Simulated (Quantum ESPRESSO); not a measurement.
## CrSBr: band-structure run (part 4 of 4)

The same run, continued: CrSBr (Pmmn, 6 atoms in the cell); Kohn-Sham DFT of a periodic cell, PBEsol, GBRV 1.5 PBEsol, spin-polarised (Quantum ESPRESSO 7.5); cutoff 612.26 eV, 8×6×3 k-mesh, fermi-dirac of 0.05 eV, collinear spins. The structure derives from a Materials Project entry.

Geometry of the input (Å; fractional positions):
```
3.5405  0.0000  0.0000
0.0000  4.7555  0.0000
0.0000  0.0000  8.3940
Br 0.5000  0.5000  0.3340
Br 0.0000  0.0000  0.6660
Cr 0.0000  0.5000  0.1213
Cr 0.5000  0.0000  0.8787
S  0.0000  0.0000  0.0705
S  0.5000  0.5000  0.9295
```

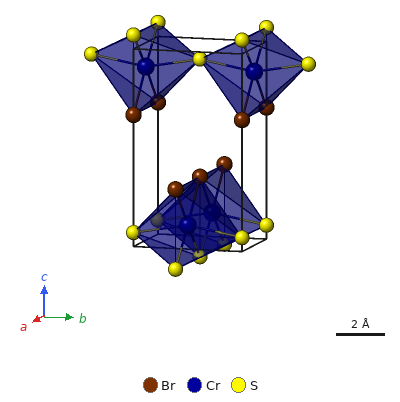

The structure as given in the input (polyhedral view of the cell of the calculation, seen slightly off an axis; polyhedra are completed across the faces of the cell). An atom can appear more than once, as a periodic image.

Run as:
```bash
OMP_NUM_THREADS=1 mpirun -n 2 pw.x -nk 2 -in pw.in > pw.out
OMP_NUM_THREADS=1 mpirun -n 2 pw.x -nk 2 -in bands.in > bands.out
```

### Summary

```csv
quantity,value
outcome,converged
space group (tolerance 0.01 Å),Pmmn (59)
electrons treated,54
free energy,−6532.7638 eV
Fermi energy,5.657 eV
gap on the k-point mesh,0.24 eV
gap on the band path,0.19 eV
net moment of the cell,6.00 μB
integrated absolute moment,6.72 μB
pressure,−2.84 GPa
largest force (length of the vector),0.341 eV/Å
hardware,"2 threads of Arm Neoverse V1, 24 GiB of memory available, shared host"
wall time,14 min (CPU time 27 min)
peak memory,0.82 GiB
```

### Remarks

Notes on the run: eigenvalues not converged; negative rho. Semilocal DFT without U tends to delocalise the d electrons of such compounds and to underestimate the gap.
